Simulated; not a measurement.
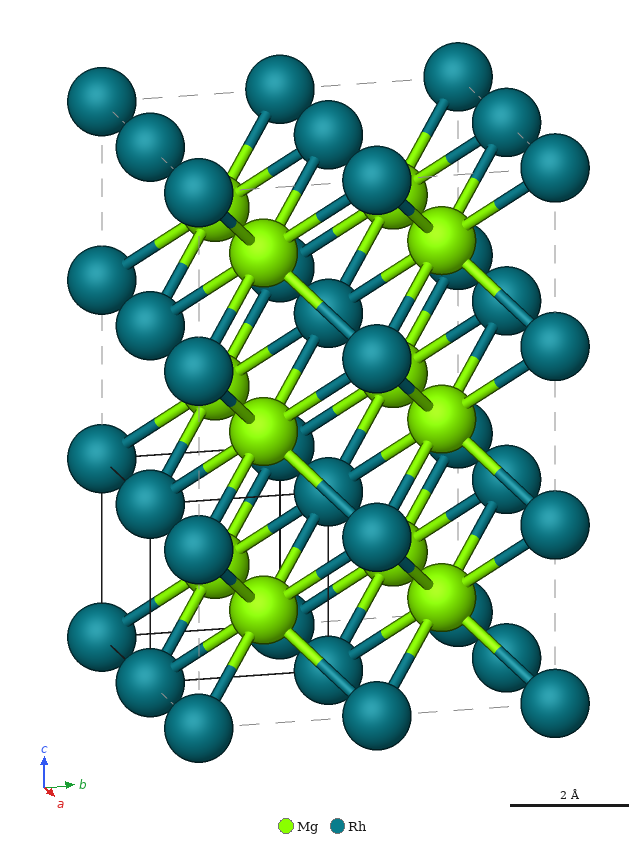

View slightly off an axis, drawn as a ball-and-stick model. The drawing covers 2×2×3 cells, and the solid lines enclose one simulation cell.

Input file:
```yaml
crystal:
  lattice:
    - [3.1300905589, 0.0, 0.0]
    - [0.0, 3.1300905589, 0.0]
    - [0.0, 0.0, 3.1300905589]
  atoms:
    - { symbol: Mg, position: [0.5, 0.5, 0.5] }
    - { symbol: Rh, position: [0.0, 0.0, 0.0] }
basis:
  ecutwfc: 420
kpoints:
  mp_grid: { grid: [14, 14, 14] }
hamiltonian:
  xc: pbesol
scf:
  occupations: { method: gaussian, width: 0.1 }
output:
  forces: true
  stress: true
  eigenvalues: true
  populations: true
  write_density: true
  write_potential: true
  elf: true
  volumetric_format: npy
```
Run as:
```sh
dft run input.yaml --threads 1 --pin off --max-ram 1331MiB --backend cpu --events-out ev --progress --plain --runs-dir out
```

All computed values are from the program, DFT PBEsol, scalar-relativistic, plane waves, PAW. Settings: E_cut = 420 eV, k-grid 14×14×14, Gaussian smearing of 0.1 eV, no spin polarisation.

> What does the calculation say: metal or gapped?

A metal: bands cross the Fermi level.

> State the hydrostatic pressure.

The computed pressure is -5.3 GPa (stretched: it would shrink).

Provenance: a structure as deposited in the Crystallography Open Database, with elements exchanged, so it need not be a known form of the compound. The cell was then strained or its atoms displaced on purpose. A calculation with the program used it as input.

At this level of theory the cell isn't at rest (stretched, at -5 GPa), so its distances can differ from those at equilibrium, the more so the softer the solid.

The PBEsol single point behind this (2 atoms in its input) took 9.1 s (wall time) on one thread (processor not recorded). The program was a development build.
